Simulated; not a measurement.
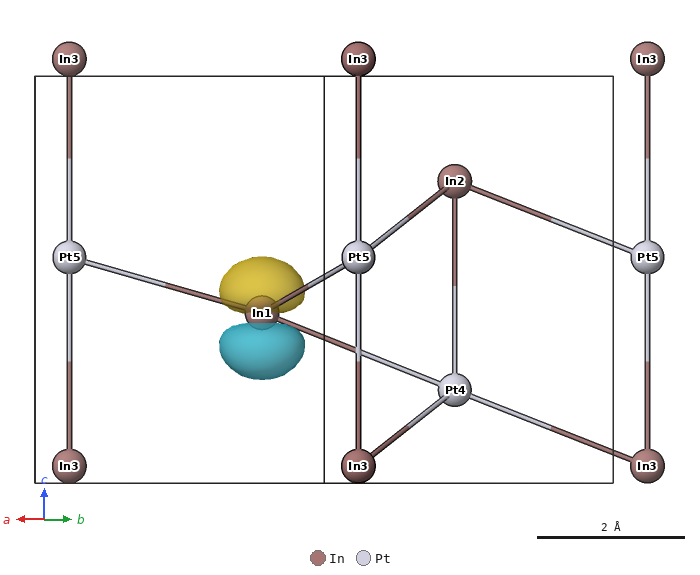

In₃Pt₂: one atom of the 5-atom cell (and its periodic copies) was moved a little. Density after less density before, yellow at +0.8 and cyan at −0.8 e/Å³, seen along [110]; cell a = 4.57 Å, b = 4.57 Å, c = 5.58 Å, α = 90.00°, β = 90.00°, γ = 120.00°. The lobes lie largely inside the PAW sphere, where the density is a smoothed one.

Space group P-3m1; the calculation finds a residual pressure of about 4 GPa at this fixed cell. The cell comes from a database of computed structures, not from a measurement.

All numbers below come from DFT PBE, scalar-relativistic, plane waves, PAW.

Find the displaced atom and its direction.

In1 moved towards the yellow lobe, upwards in the picture. In the run the shift was 0.15 Å along [0 0 1] in the axes of the cell drawn.

What restoring force does the calculation give for this move?

The force on it changes by 0.48 eV/Å along the move, against it: a stiffness of about 3.2 eV/Å² for this sublattice shift.

Of two timed runs behind this (inputs of 5 atoms), the shorter needed 38 s of wall time and the longer 39 s, on 2 threads of Intel Xeon at 2.7 GHz. The hosts were shared, so the times are rough. The program was a development build.
